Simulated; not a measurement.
System: MoP, space group P-6m2 (No. 187).

Structure:
```xyz
2
Lattice="3.2415 0.0000 0.0000 -1.6208 2.8073 0.0000 0.0000 0.0000 3.1944" Properties=species:S:1:pos:R:3 pbc="T T T"
Mo    0.0000    0.0000    0.0000
P     0.0000    1.8715    1.5972
```

Computed with an electronic-structure code: third-order Birch-Murnaghan fit to density functional energies at scaled volumes of the given relaxed cell, shape and atoms relaxed at each volume (as far as symmetry leaves them free); energies count from the fitted minimum; plane waves with PAW datasets, Γ-centred k mesh. Level: PBE, no spin polarisation.

```tsv
setting	value
wave cutoff	420 eV
k mesh	15×15×14
occupations	Gaussian
smearing width	0.1 eV
```

What does the calculation give for the energy above the minimum against volume? The volume takes the values 12.790, 13.226, 13.662, 14.098, 14.534, 14.970, 15.406, 15.988 Å³/atom.

A third-order Birch–Murnaghan fit gives V0 = 14.53 Å³/atom, B0 = 215 GPa and B′ = 4.4. The energy above the minimum is 175.9 meV/atom at volume 12.790 Å³/atom and 82.3 meV/atom at 15.988 Å³/atom; the lowest computed point is at volume 14.534 Å³/atom (0.0 meV/atom), and no other minimum shows. The solid is metallic at every point.

| volume (Å³/atom) | energy above the minimum (meV/atom) |
| --- | --- |
| 12.790 | 175.9 |
| 13.226 | 93.2 |
| 13.662 | 39.0 |
| 14.098 | 9.2 |
| 14.534 | 0.0 |
| 14.970 | 8.4 |
| 15.406 | 31.7 |
| 15.988 | 82.3 |

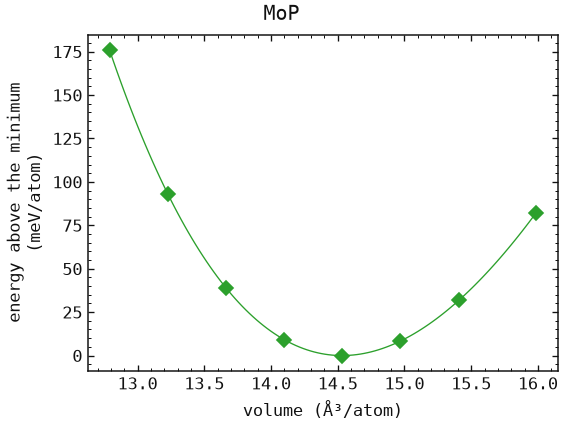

Wall times with 2 atoms in the input, where recorded: PBE fixed-volume relaxation (7 runs), 34 to 42 s each; PBE cell relaxation, 40 s. They ran on one thread of Arm Neoverse V2. Launch command: `dft run input.yaml --threads 1 --pin off --max-ram 2560MiB --backend cpu --events-out ev --progress --plain --runs-dir out`. This isn't a like-for-like benchmark. The hosts were shared, so the times are rough. The program was a development build.
